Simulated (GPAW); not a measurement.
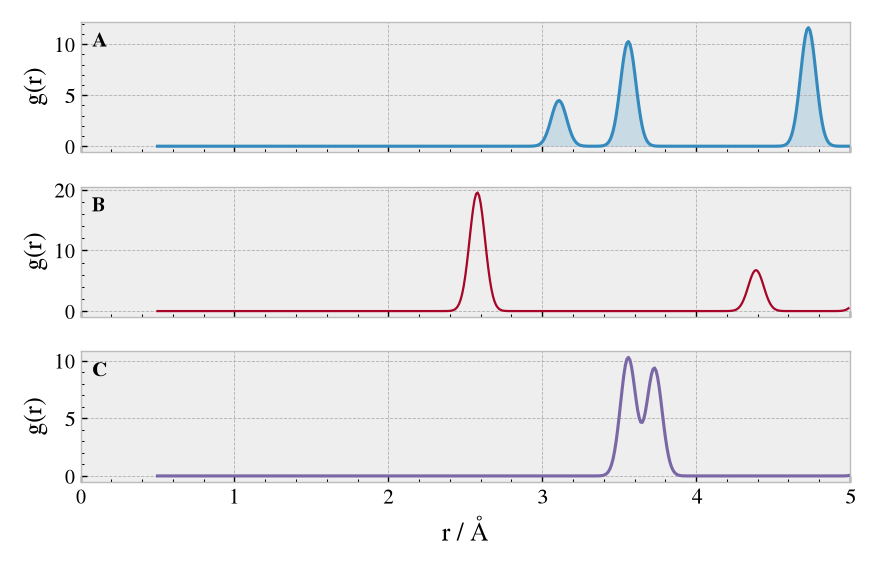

Partial pair correlation functions g(r) computed from the static structure of TiSe, each distance broadened by a Gaussian of σ = 0.05 Å. Structure used: an entry of the Crystallography Open Database, as set up for an electronic-structure calculation.

```
Se Ti
1.0
     3.55900    0.00000    0.00000
    -1.77950    3.08218    0.00000
     0.00000    0.00000    6.22000
Se Ti
2 2
Direct
  0.66667 0.33333 0.75000
  0.33333 0.66667 0.25000
  0.00000 0.00000 0.50000
  0.00000 0.00000 0.00000
```

Question: The panels are unlabelled. Name the pair for each.

Answer: panel A is Ti–Ti (first distance 3.11 Å); panel B is Se–Ti (first distance 2.58 Å); panel C is Se–Se (first distance 3.56 Å).

Question: Tabulate the first and second shells, merging distances less than 0.12 Å apart and averaging over sites.

Answer:
```csv
pair,first shell (Å),neighbours in it,second shell (Å),neighbours in the second
Ti–Ti,3.11,2 Ti per Ti,3.56,6
Se–Ti,2.58,6 Ti per Se,4.39,6
Se–Se,3.56,6 Se per Se,3.73,6
```

Time and hardware: the PBE single point behind this (4 atoms in its input) needed 96 s of wall time on one thread of Arm Neoverse V1. The host was shared with other jobs, which can slow a run.
